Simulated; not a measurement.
**BaMn2P2: density, localisation and related maps**

The calculation's input:

```
crystal:
  lattice:
    - [-2.0450622566, 2.0450622566, 6.6164374866]
    - [2.0450622566, -2.0450622566, 6.6164374866]
    - [2.0450622566, 2.0450622566, -6.6164374866]
  atoms:
    - { symbol: Ba, position: [0.0, 0.0, 0.0] }
    - { symbol: Mn, position: [0.25, 0.75, 0.5], spin: 4.0 }
    - { symbol: Mn, position: [0.75, 0.25, 0.5], spin: 4.0 }
    - { symbol: P, position: [0.643, 0.643, 0.0] }
    - { symbol: P, position: [0.357, 0.357, 0.0] }
hamiltonian:
  xc: rpbe
  pseudopotentials: { kind: paw }
  dispersion: d3bj
magnetization:
  spin_polarized: true
kpoints:
  mp_grid: { grid: [9, 9, 9] }
scf:
  occupations: { method: fermi_dirac, width: 0.05 }
output:
  forces: true
  stress: true
  eigenvalues: true
  write_density: true
  write_potential: true
  elf: true
  volumetric_format: npy
```

Run with:

```sh
dft run input.yaml --threads 2 --pin off --max-ram 5120MiB --backend cpu --events-out ev --progress --plain --runs-dir out
```

Below, planes, directions and counts refer to the conventional cell (a = 4.09 Å, b = 4.09 Å, c = 13.23 Å, α = 90.00°, β = 90.00°, γ = 90.00°).

Space group I4/mmm; not relaxed (largest force 0.8 eV/Å); computed pressure about −20 GPa in this cell; the SCF solution may not be the lowest one; the program warned that another magnetic order may lie lower; spin-polarised.

Theory: Kohn-Sham DFT of a periodic cell, RPBE with D3(BJ), built-in PAW.

In a PAW calculation such maps are meaningful between the atoms, not at the nuclei.

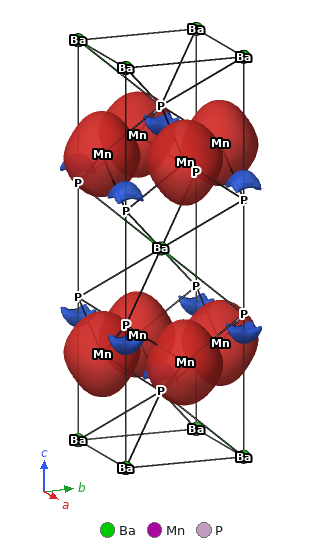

Figure 1. Isosurfaces of the spin density (up minus down) at +0.04 (red) and −0.04 e/Å³ (blue), seen slightly off an axis. Sticks mark near contacts.

Which atoms carry the moments, and with what signs?

Answer. The spin density sits on Mn: +3.2 μB (×4) in one cell of 10 atoms, with smaller moments on P (up to −0.09 μB): parallel moments (a ferromagnetic arrangement) in this solution. The cell of the calculation (5 atoms) carries 6.9 μB of net spin moment.

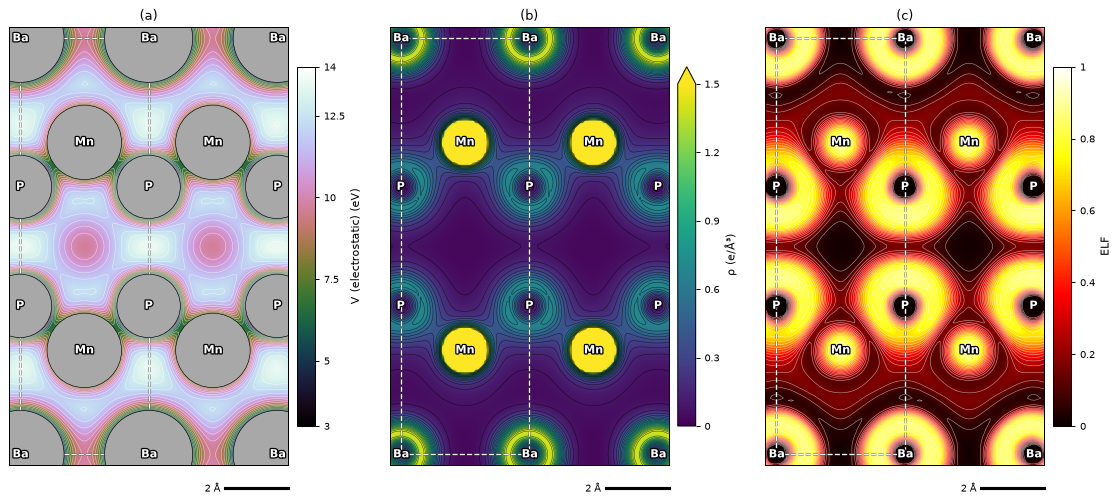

Figure 2. (a) electrostatic potential energy of an electron; (b) valence pseudo-density; (c) ELF on the (100) plane of the conventional cell. Grey discs cover the atomic cores in the potential map.

Describe what can be read from this map.

Answer. The section cuts through Ba, Mn and P sites. Mn–P (2.49 Å): ρ is about 0.4 e/Å³ halfway; the ELF peaks at about 0.80 in the valence shell of P, 0.9 Å from its nucleus, and is about 0.50 at the midpoint. Between the atoms the lowest density in this plane is 0.03 e/Å³. The features right at Ba and Mn lie inside the PAW spheres, where the map follows smoothed inner orbitals and isn't to be read closely. Outside the cores the potential energy rises away from the atoms and is highest about 1.9 Å from the nearest atoms; its zero is arbitrary.

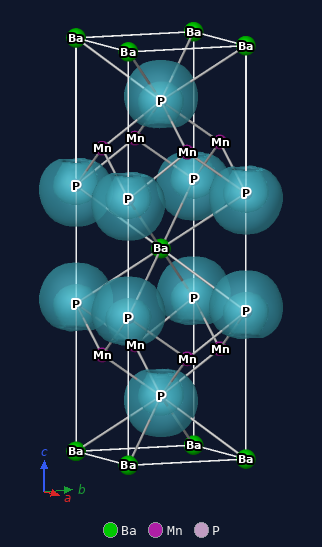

Figure 3. Isosurface of the ELF at 0.75 (cyan), seen slightly off an axis. Only the valence region is drawn (cores and ρ < 0.01 e/Å³ removed). Sticks mark near contacts.

Identify the bonds, lone pairs and shells in this picture.

Answer. The surface consists of four regions wrapped around P (the valence shell of each), counted in one cell of 10 atoms. Regions shared between cells count once. Profiles from the grid: Ba–P (3.46 Å): the ELF peaks at about 0.85 in the valence shell of P, 0.9 Å from its nucleus, and drops to about 0.10 between the two atoms; no localised pair shows between them.

The RPBE+D3(BJ) single point behind this (5 atoms in its input) took 24 s on 2 threads of Intel Xeon Platinum 8488C (Sapphire Rapids), with a peak memory of 0.77 GiB. The host was shared, and the program was a development build.
